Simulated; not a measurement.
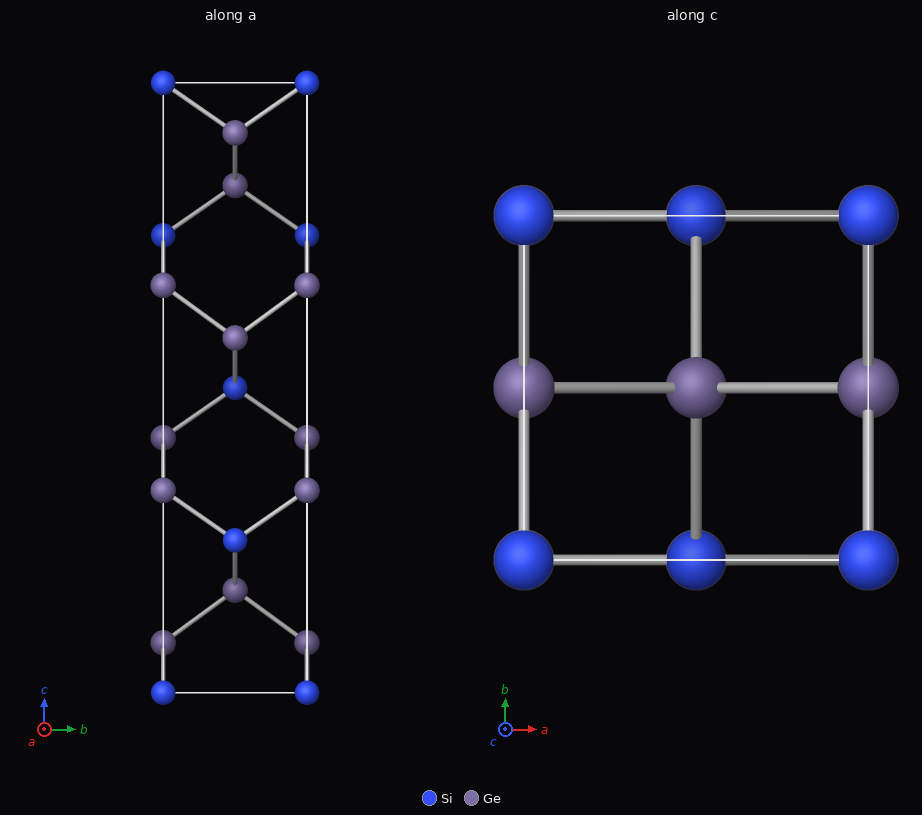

The figure gives a ball-and-stick picture of the atoms, viewed along the a axis and along the c axis. Lines trace the edges of the conventional unit cell.

SiGe$_{2}$, space group I4_1/amd (No. 141), a = 3.95 Å, b = 3.95 Å, c = 16.74 Å, α = 90.00°, β = 90.00°, γ = 90.00°.

Electronic-structure method: DFT PBEsol, scalar-relativistic, plane waves, PAW. Parameters: plane-wave cutoff 420 eV, k-points about 0.16 Å⁻¹ apart, Gaussian smearing of 0.1 eV, no spin polarisation.

Is the electronic structure metallic or gapped?

Answer. A semiconductor at this level, with a gap of 0.42 eV on the k-mesh (the true edges may lie between mesh points, so the gap can be somewhat smaller).

The model was built from a structure based on an entry of the Crystallography Open Database. It was relaxed with DFT PBEsol, scalar-relativistic, plane waves, PAW.

Timing: the PBEsol cell relaxation behind this (6 atoms in its input) took 79 s of wall time on 2 threads of Arm Neoverse V1, with a peak memory of 0.66 GiB. The host was shared, and the program was a development build.
